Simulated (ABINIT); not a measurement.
**Dielectric calculation of MgSe (part 2 of 2)**

The same run, continued: MgSe (Fm-3m, 2 atoms in the cell); Kohn-Sham DFT of a periodic cell, PBE, PseudoDojo NC SR PBE v0.4.1 standard, no spin polarisation (ABINIT 10.8.3); cutoff 1088.46 eV, 4×4×4 k-mesh, fixed occupations. The structure derives from an entry of the Crystallography Open Database.

Geometry of the input (Å; fractional positions):
```
0.0000  2.7255  2.7255
2.7255  0.0000  2.7255
2.7255  2.7255  0.0000
Se 0.5000  0.5000  0.5000
Mg 0.0000  0.0000  0.0000
```

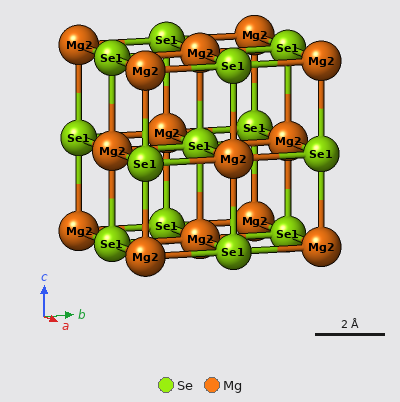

The structure as given in the input (ball-and-stick view of the cell 4 times as large as that of the calculation, set on its symmetry axes, seen slightly off an axis; atoms are numbered from 1 in the order of the input). An atom can appear more than once, as a periodic image.

Log, continued
```
 Cartesian components of stress tensor (hartree/bohr^3)
  sigma(1 1)= -6.28133855E-05  sigma(3 2)=  0.00000000E+00
  sigma(2 2)= -6.28133855E-05  sigma(3 1)=  0.00000000E+00
  sigma(3 3)= -6.28133855E-05  sigma(2 1)=  0.00000000E+00

-Cartesian components of stress tensor (GPa)         [Pressure=  1.8480E+00 GPa]
- sigma(1 1)= -1.84803361E+00  sigma(3 2)=  0.00000000E+00
- sigma(2 2)= -1.84803361E+00  sigma(3 1)=  0.00000000E+00
- sigma(3 3)= -1.84803361E+00  sigma(2 1)=  0.00000000E+00

================================================================================
== DATASET  2 ==================================================================

--- !DatasetInfo
iteration_state: {dtset: 2, }
dimensions: {natom: 2, nkpt: 128, mband: 13, nsppol: 1, nspinor: 1, nspden: 1, mpw: 3311, }
cutoff_energies: {ecut:  40.0, pawecutdg:  -1.0, }
electrons: {nelect:   2.60000000E+01, charge:   0.00000000E+00, occopt:   1.00000000E+00, tsmear:   1.00000000E-02, }
meta: {optdriver: 1, rfelfd: 2, }
...

 mkfilename : getwfk/=0, take file _WFK from output of DATASET   1.

 Exchange-correlation functional for the present dataset will be:
  GGA: Perdew-Burke-Ernzerhof functional - ixc=11
  J.P.Perdew, K.Burke, M.Ernzerhof, PRL 77, 3865 (1996)

 Real(R)+Recip(G) space primitive vectors, cartesian coordinates (Bohr,Bohr^-1):
 R(1)=  0.0000000  5.1504486  5.1504486  G(1)= -0.0970789  0.0970789  0.0970789
 R(2)=  5.1504486  0.0000000  5.1504486  G(2)=  0.0970789 -0.0970789  0.0970789
 R(3)=  5.1504486  5.1504486  0.0000000  G(3)=  0.0970789  0.0970789 -0.0970789
 Unit cell volume ucvol=  2.7325314E+02 bohr^3
 Angles (23,13,12)=  6.00000000E+01  6.00000000E+01  6.00000000E+01 degrees
 setup1 : take into account q-point for computing boxcut.

 getcut: wavevector=  0.0000  0.0000  0.0000  ngfft=  45  45  45
         ecut(hartree)=     40.000   => boxcut(ratio)=   2.12177
--------------------------------------------------------------------------------

 ==>  initialize data related to q vector <==

 The list of irreducible perturbations for this q vector is:
    1)    idir= 1    ipert=   3
    2)    idir= 2    ipert=   3
    3)    idir= 3    ipert=   3

================================================================================

--------------------------------------------------------------------------------
 Perturbation wavevector (in red.coord.)   0.000000  0.000000  0.000000
 Perturbation : derivative vs k along direction   1
 The set of symmetries contains only one element for this perturbation.
 symkpt : not enough symmetry to change the number of k points.

--------------------------------------------------------------------------------

--------------------------------------------------------------------------------

 Initialisation of the first-order wave-functions :
  ireadwf=   0

--- !BeginCycle
iteration_state: {dtset: 2, }
solver: {iscf: -3, nstep: 80, nline: 4, wfoptalg: 0, }
tolerances: {tolwfr: 1.00E-18, }
...

     iter   2DEtotal(Ha)        deltaE(Ha) residm    vres2
-ETOT  1  -59.743836796953     -5.974E+01 2.364E-01 0.000E+00
 ETOT  2  -59.798410065765     -5.457E-02 4.326E-04 0.000E+00
 ETOT  3  -59.798463994398     -5.393E-05 3.433E-06 0.000E+00
 ETOT  4  -59.798464177531     -1.831E-07 2.664E-08 0.000E+00
 ETOT  5  -59.798464178508     -9.765E-10 2.431E-10 0.000E+00
 ETOT  6  -59.798464178515     -6.821E-12 2.913E-12 0.000E+00
 ETOT  7  -59.798464178515      0.000E+00 2.395E-14 0.000E+00
 ETOT  8  -59.798464178515      0.000E+00 3.556E-16 0.000E+00
 ETOT  9  -59.798464178515     -2.842E-14 2.546E-18 0.000E+00
 ETOT 10  -59.798464178515      2.132E-14 9.976E-19 0.000E+00

 At SCF step   10   max residual=  9.98E-19 < tolwfr=  1.00E-18 =>converged.
================================================================================

 ----iterations are completed or convergence reached----

 Mean square residual over all n,k,spin=   51.452E-20; max=  99.758E-20
 dfpt_looppert : ek2=    5.8040913126E+01
          f-sum rule ratio=    1.0007057992E+00
 Expectation of eigenvalue derivatives (hartree) for nkpt= 128  k points:
  (in case of degenerate eigenvalues, averaged derivative)
 kpt#   1, nband= 13, wtk=  0.00781, kpt= -0.1250 -0.2500  0.0000 (reduced coord)
  -0.00000    0.00002   -0.00004    0.00003   -0.00003   -0.00002   -0.00010    0.00010
   0.00013   -0.02392   -0.08331    0.11952    0.17696
 prteigrs : prtvol=0 or 1, do not print more k-points.

 2DEtotal=   -0.5979846418E+02 Ha. Also 2DEtotal=   -0.162719910568E+04 eV
    (  non-var. 2DEtotal :   -5.9798464178E+01 Ha)

--------------------------------------------------------------------------------
 Perturbation wavevector (in red.coord.)   0.000000  0.000000  0.000000
 Perturbation : derivative vs k along direction   2
 The set of symmetries contains only one element for this perturbation.
 symkpt : not enough symmetry to change the number of k points.

--------------------------------------------------------------------------------

--------------------------------------------------------------------------------

 Initialisation of the first-order wave-functions :
  ireadwf=   0

--- !BeginCycle
iteration_state: {dtset: 2, }
solver: {iscf: -3, nstep: 80, nline: 4, wfoptalg: 0, }
tolerances: {tolwfr: 1.00E-18, }
...

     iter   2DEtotal(Ha)        deltaE(Ha) residm    vres2
-ETOT  1  -59.743836796739     -5.974E+01 2.364E-01 0.000E+00
 ETOT  2  -59.798410065552     -5.457E-02 4.326E-04 0.000E+00
 ETOT  3  -59.798463994186     -5.393E-05 3.433E-06 0.000E+00
 ETOT  4  -59.798464177318     -1.831E-07 2.664E-08 0.000E+00
 ETOT  5  -59.798464178295     -9.765E-10 2.431E-10 0.000E+00
 ETOT  6  -59.798464178302     -6.828E-12 2.913E-12 0.000E+00
 ETOT  7  -59.798464178302     -6.395E-14 2.395E-14 0.000E+00
 ETOT  8  -59.798464178302      3.553E-14 3.556E-16 0.000E+00
 ETOT  9  -59.798464178302      1.421E-14 2.546E-18 0.000E+00
 ETOT 10  -59.798464178302     -7.105E-15 9.976E-19 0.000E+00

 At SCF step   10   max residual=  9.98E-19 < tolwfr=  1.00E-18 =>converged.
================================================================================

 ----iterations are completed or convergence reached----

 Mean square residual over all n,k,spin=   51.502E-20; max=  99.758E-20
 dfpt_looppert : ek2=    5.8040913126E+01
          f-sum rule ratio=    1.0007057992E+00
 Expectation of eigenvalue derivatives (hartree) for nkpt= 128  k points:
  (in case of degenerate eigenvalues, averaged derivative)
 kpt#   1, nband= 13, wtk=  0.00781, kpt= -0.1250 -0.2500  0.0000 (reduced coord)
  -0.00001    0.00001    0.00001   -0.00002   -0.00003   -0.00004    0.00036    0.00003
   0.00001   -0.10974    0.44896    0.07528    0.08714
 prteigrs : prtvol=0 or 1, do not print more k-points.

 2DEtotal=   -0.5979846418E+02 Ha. Also 2DEtotal=   -0.162719910567E+04 eV
    (  non-var. 2DEtotal :   -5.9798464178E+01 Ha)

--------------------------------------------------------------------------------
 Perturbation wavevector (in red.coord.)   0.000000  0.000000  0.000000
 Perturbation : derivative vs k along direction   3
 The set of symmetries contains only one element for this perturbation.
 symkpt : not enough symmetry to change the number of k points.

--------------------------------------------------------------------------------

--------------------------------------------------------------------------------

 Initialisation of the first-order wave-functions :
  ireadwf=   0

--- !BeginCycle
iteration_state: {dtset: 2, }
solver: {iscf: -3, nstep: 80, nline: 4, wfoptalg: 0, }
tolerances: {tolwfr: 1.00E-18, }
...

     iter   2DEtotal(Ha)        deltaE(Ha) residm    vres2
-ETOT  1  -59.743836796524     -5.974E+01 2.364E-01 0.000E+00
 ETOT  2  -59.798410065339     -5.457E-02 4.326E-04 0.000E+00
 ETOT  3  -59.798463993972     -5.393E-05 3.433E-06 0.000E+00
 ETOT  4  -59.798464177105     -1.831E-07 2.664E-08 0.000E+00
 ETOT  5  -59.798464178082     -9.765E-10 2.431E-10 0.000E+00
 ETOT  6  -59.798464178088     -6.843E-12 2.913E-12 0.000E+00
 ETOT  7  -59.798464178088      0.000E+00 2.395E-14 0.000E+00
 ETOT  8  -59.798464178089     -4.263E-14 3.556E-16 0.000E+00
 ETOT  9  -59.798464178088      7.105E-15 2.546E-18 0.000E+00
 ETOT 10  -59.798464178088      1.421E-14 9.976E-19 0.000E+00

 At SCF step   10   max residual=  9.98E-19 < tolwfr=  1.00E-18 =>converged.
================================================================================

 ----iterations are completed or convergence reached----

 Mean square residual over all n,k,spin=   51.527E-20; max=  99.758E-20
 dfpt_looppert : ek2=    5.8040913126E+01
          f-sum rule ratio=    1.0007057992E+00
 Expectation of eigenvalue derivatives (hartree) for nkpt= 128  k points:
  (in case of degenerate eigenvalues, averaged derivative)
 kpt#   1, nband= 13, wtk=  0.00781, kpt= -0.1250 -0.2500  0.0000 (reduced coord)
   0.00001   -0.00002    0.00001   -0.00001    0.00003    0.00003   -0.00013   -0.00007
  -0.00007    0.06683   -0.18283   -0.09740   -0.13205
 prteigrs : prtvol=0 or 1, do not print more k-points.

 2DEtotal=   -0.5979846418E+02 Ha. Also 2DEtotal=   -0.162719910567E+04 eV
    (  non-var. 2DEtotal :   -5.9798464177E+01 Ha)
================================================================================

 ---- first-order wavefunction calculations are completed ----

 Total localisation tensor (bohr^2) in cartesian coordinates
  WARNING : still subject to testing - especially symmetries.
      direction              matrix element
   alpha     beta       real part   imaginary part
     1        1       1.0723414562   -0.0000000000
     1        2       0.5361707281   -0.0000000000
     1        3       0.5361707281   -0.0000000000
     2        1       0.5361707281   -0.0000000000
     2        2       1.0723414562    0.0000000000
     2        3       0.5361707281    0.0000000000
     3        1       0.5361707281   -0.0000000000
     3        2       0.5361707281    0.0000000000
     3        3       1.0723414562   -0.0000000000

 respfn : d/dk was computed, but no 2DTE, so no DDB output.

================================================================================
== DATASET  3 ==================================================================

--- !DatasetInfo
iteration_state: {dtset: 3, }
dimensions: {natom: 2, nkpt: 128, mband: 13, nsppol: 1, nspinor: 1, nspden: 1, mpw: 3311, }
cutoff_energies: {ecut:  40.0, pawecutdg:  -1.0, }
electrons: {nelect:   2.60000000E+01, charge:   0.00000000E+00, occopt:   1.00000000E+00, tsmear:   1.00000000E-02, }
meta: {optdriver: 1, rfelfd: 3, }
...

 mkfilename : getwfk/=0, take file _WFK from output of DATASET   1.

 mkfilename : getddk/=0, take file _1WF from output of DATASET   2.

 Exchange-correlation functional for the present dataset will be:
  GGA: Perdew-Burke-Ernzerhof functional - ixc=11
  J.P.Perdew, K.Burke, M.Ernzerhof, PRL 77, 3865 (1996)

 Real(R)+Recip(G) space primitive vectors, cartesian coordinates (Bohr,Bohr^-1):
 R(1)=  0.0000000  5.1504486  5.1504486  G(1)= -0.0970789  0.0970789  0.0970789
 R(2)=  5.1504486  0.0000000  5.1504486  G(2)=  0.0970789 -0.0970789  0.0970789
 R(3)=  5.1504486  5.1504486  0.0000000  G(3)=  0.0970789  0.0970789 -0.0970789
 Unit cell volume ucvol=  2.7325314E+02 bohr^3
 Angles (23,13,12)=  6.00000000E+01  6.00000000E+01  6.00000000E+01 degrees
 setup1 : take into account q-point for computing boxcut.

 getcut: wavevector=  0.0000  0.0000  0.0000  ngfft=  45  45  45
         ecut(hartree)=     40.000   => boxcut(ratio)=   2.12177
--------------------------------------------------------------------------------

 ==>  initialize data related to q vector <==

 The list of irreducible perturbations for this q vector is:
    1)    idir= 1    ipert=   4

================================================================================

 The perturbation idir=   2  ipert=   4 is
 symmetric of a previously calculated perturbation.
 So, its SCF calculation is not needed.

 The perturbation idir=   3  ipert=   4 is
 symmetric of a previously calculated perturbation.
 So, its SCF calculation is not needed.

--------------------------------------------------------------------------------
 Perturbation wavevector (in red.coord.)   0.000000  0.000000  0.000000
 Perturbation : homogeneous electric field along direction   1
 The set of symmetries contains only one element for this perturbation.
 symkpt : not enough symmetry to change the number of k points.

--------------------------------------------------------------------------------

--------------------------------------------------------------------------------

 Initialisation of the first-order wave-functions :
  ireadwf=   0

--- !BeginCycle
iteration_state: {dtset: 3, }
solver: {iscf: 7, nstep: 80, nline: 4, wfoptalg: 0, }
tolerances: {tolvrs: 1.00E-10, }
...

     iter   2DEtotal(Ha)        deltaE(Ha) residm    vres2
-ETOT  1  -126.96847725638     -1.270E+02 6.205E+00 6.567E+04
 ETOT  2  -136.29960127395     -9.331E+00 1.203E-01 3.875E+03
 ETOT  3  -137.24104241238     -9.414E-01 4.906E-03 2.629E+02
 ETOT  4  -137.33480542614     -9.376E-02 1.652E-04 3.339E+00
 ETOT  5  -137.33562274981     -8.173E-04 2.021E-06 3.938E-02
 ETOT  6  -137.33562873357     -5.984E-06 3.623E-08 5.057E-04
 ETOT  7  -137.33562883688     -1.033E-07 3.319E-10 6.894E-06
 ETOT  8  -137.33562883831     -1.430E-09 3.982E-12 4.071E-07
 ETOT  9  -137.33562883837     -6.688E-11 2.176E-13 4.577E-08
 ETOT 10  -137.33562883839     -1.387E-11 3.131E-14 1.351E-09
 ETOT 11  -137.33562883839      3.695E-13 8.966E-16 2.085E-12

 At SCF step   11       vres2   =  2.08E-12 < tolvrs=  1.00E-10 =>converged.
-open ddk wf file :runo_DS2_1WF7
-open ddk wf file :runo_DS2_1WF8
-open ddk wf file :runo_DS2_1WF9
================================================================================

 ----iterations are completed or convergence reached----

 Mean square residual over all n,k,spin=   11.986E-17; max=  89.657E-17

 2DEtotal=   -0.1373356288E+03 Ha. Also 2DEtotal=   -0.373709284166E+04 eV
    (  non-var. 2DEtotal :   -1.3733562888E+02 Ha)
================================================================================

 ---- first-order wavefunction calculations are completed ----

 ==> Compute Derivative Database <==
 The violation of the charge neutrality conditions
 by the effective charges is as follows :
    atom        electric field
 displacement     direction
       1               1       -0.017733        0.000000
       1               2        0.000000        0.000000
       1               3        0.000000        0.000000
       2               1        0.000000        0.000000
       2               2       -0.017733        0.000000
       2               3       -0.000000        0.000000
       3               1       -0.000000        0.000000
       3               2       -0.000000        0.000000
       3               3       -0.017733        0.000000

 Effective charge tensors after
 imposition of the charge neutrality (if requested by user),
 and eventual restriction to some part :
   atom    displacement
         1         1   -2.454096E+00    6.464742E-16   -1.446277E-15
         1         2    2.422831E-15   -2.454096E+00    1.399498E-15
         1         3   -2.422831E-15   -6.464742E-16   -2.454096E+00
         2         1    2.454096E+00   -6.464742E-16    1.446277E-15
         2         2   -2.422831E-15    2.454096E+00   -1.399498E-15
         2         3    2.422831E-15    6.464742E-16    2.454096E+00
 Now, the imaginary part of the dynamical matrix is zeroed

  Dielectric tensor, in cartesian coordinates,
     j1       j2             matrix element
  dir pert dir pert     real part    imaginary part

   1    4   1    4         6.6584441684        -0.0000000000

   2    4   2    4         6.6584441684        -0.0000000000

   3    4   3    4         6.6584441684        -0.0000000000

  Effective charges, in cartesian coordinates,
  (from electric field response)
   if specified in the inputs, charge neutrality has been imposed
     j1       j2             matrix element
  dir pert dir pert     real part    imaginary part

   1    1   1    4        -2.4540960418         0.0000000000
   1    2   1    4         2.4540960418         0.0000000000

   2    1   2    4        -2.4540960418         0.0000000000
   2    2   2    4         2.4540960418         0.0000000000

   3    1   3    4        -2.4540960418         0.0000000000
   3    2   3    4         2.4540960418         0.0000000000

== END DATASET(S) ==============================================================
================================================================================

 -outvars: echo values of variables after computation  --------
            acell      7.2838342003E+00  7.2838342003E+00  7.2838342003E+00 Bohr
           etotal1    -1.8072294925E+02
           etotal2    -5.9798464178E+01
           etotal3    -1.3733562884E+02
            fcart1    -0.0000000000E+00 -0.0000000000E+00 -0.0000000000E+00
                      -0.0000000000E+00 -0.0000000000E+00 -0.0000000000E+00
            fcart3     0.0000000000E+00  0.0000000000E+00  0.0000000000E+00
                       0.0000000000E+00  0.0000000000E+00  0.0000000000E+00
            rprim      0.0000000000E+00  7.0710678120E-01  7.0710678120E-01
                       7.0710678120E-01  0.0000000000E+00  7.0710678120E-01
                       7.0710678120E-01  7.0710678120E-01  0.0000000000E+00
           strten1    -6.2813385547E-05 -6.2813385547E-05 -6.2813385547E-05
                       0.0000000000E+00  0.0000000000E+00  0.0000000000E+00
           strten3     0.0000000000E+00  0.0000000000E+00  0.0000000000E+00
                       0.0000000000E+00  0.0000000000E+00  0.0000000000E+00
           xangst      2.7255000000E+00  2.7255000000E+00  2.7255000000E+00
                       0.0000000000E+00  0.0000000000E+00  0.0000000000E+00
             xred      5.0000000000E-01  5.0000000000E-01  5.0000000000E-01
                       0.0000000000E+00  0.0000000000E+00  0.0000000000E+00
 Calculation completed.
```
